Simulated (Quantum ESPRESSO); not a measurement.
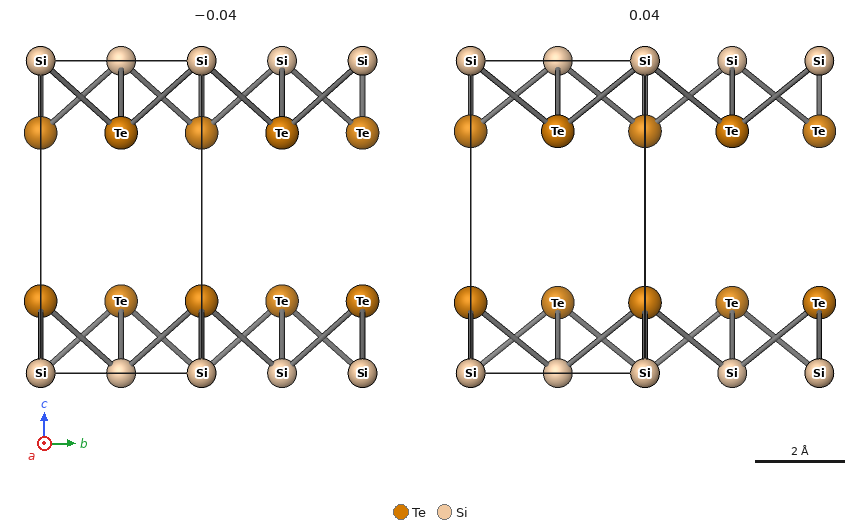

Crystalline SiTe₂ (set up in C2/m), held at several strains, with the atoms relaxed (per unit of the tabulated number the cell is strained by 1.0 along b). The picture shows the first and the last member. Style: ball-and-stick. Shown: the conventional cell (2 times the calculation's cell), repeated 1 × 2 × 1 with one cell outlined, along the a axis. Lengths and directions refer to the drawn axes.

Computed with Quantum ESPRESSO 7.5: PBEsol, GBRV 1.5 PBEsol. Settings: plane-wave cutoff 612.3 eV; k-point mesh 8 × 8 × 4; occupations fermi-dirac; smearing width 0.05 eV; no spin polarisation.

| strain | energy (meV/atom) |
| --- | --- |
| −0.04 | −5.09 |
| −0.02 | −5.75 |
| −0.01 | −3.56 |
| 0 | 0.00 |
| 0.01 | 4.84 |
| 0.02 | ? |
| 0.04 | 26.40 |

### One row is withheld. What does the calculation give there?

A parabola through three neighbouring rows (0, 0.01, 0.04) gives, with Lagrange weights, (−0.5000)(0.00) + (1.3333)(4.84) + (0.1667)(26.40) = 10.85 meV/atom. The calculation gives 10.89 meV/atom. The estimate is 0.04 meV/atom too low. The lowest tabulated energy lies at −0.02, so the unstrained cell isn't a minimum along this strain at this level. From the first member to the last: Si–Te 2.690 → 2.756 Å, Si–Te 2.719 → 2.736 Å.

The whole series:

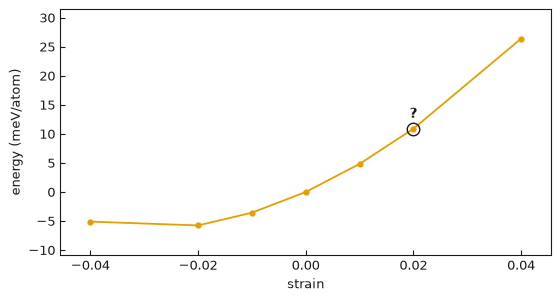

Whether another phase lies lower wasn't checked.

Limits of the set-up: without a dispersion correction the spacing of layers or molecules that only dispersion holds together is unreliable.

Run times: 7 timed runs behind this (PBEsol relaxation; inputs of 3 atoms) took 64 s to 3.7 min of wall time each (median 3 min), on 2 MPI ranks of Arm Neoverse V1. Launch command: `OMP_NUM_THREADS=1 mpirun -n 2 pw.x -nk 2 -in pw.in > pw.out`. The hosts were shared with other jobs, which can slow a run.
